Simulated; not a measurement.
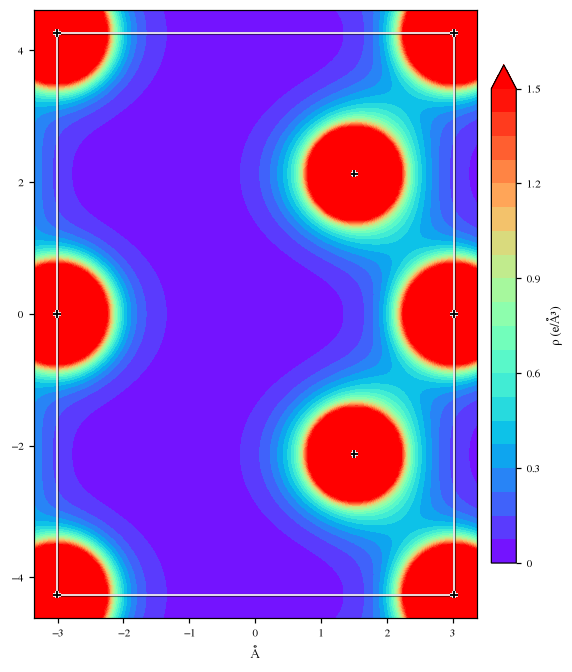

The valence charge density (pseudo) on a plane through atoms (crosses mark nuclei in the plane).

Level of theory: DFT LDA, scalar-relativistic, plane waves, PAW.

Candidates:
A. SiC, a = 3.06 Å, b = 3.06 Å, c = 15.01 Å, α = 90.00°, β = 90.00°, γ = 120.00°. Space group P6₃mc; a cell that goes back to a database of computed crystals (as listed there, or changed since), not necessarily the ambient phase.
B. InAs, a = 6.03 Å, b = 6.03 Å, c = 6.03 Å, α = 90.00°, β = 90.00°, γ = 90.00°. Space group F-43m.
C. Si, a = 6.69 Å, b = 6.69 Å, c = 3.86 Å, α = 90.00°, β = 90.00°, γ = 90.00°. Space group I4/mmm; a cell that goes back to a database of computed crystals (as listed there, or changed since), not necessarily the ambient phase; computed pressure about −3 GPa in this cell.

> Which candidate gave the map?

Candidate B: InAs on the (110) plane of the conventional cell, which holds In and As. In–As (2.61 Å): ρ is about 0.42 e/Å³ halfway.

Time and hardware: 3 timed runs behind this (inputs of 2 to 12 atoms) needed 47 s to 2 min of wall time each, on 1 to 4 threads of AMD EPYC (Zen 3) or Intel Xeon at 2.5 GHz (Skylake/Cascade Lake). The hosts were shared with other jobs. The program was a development build.
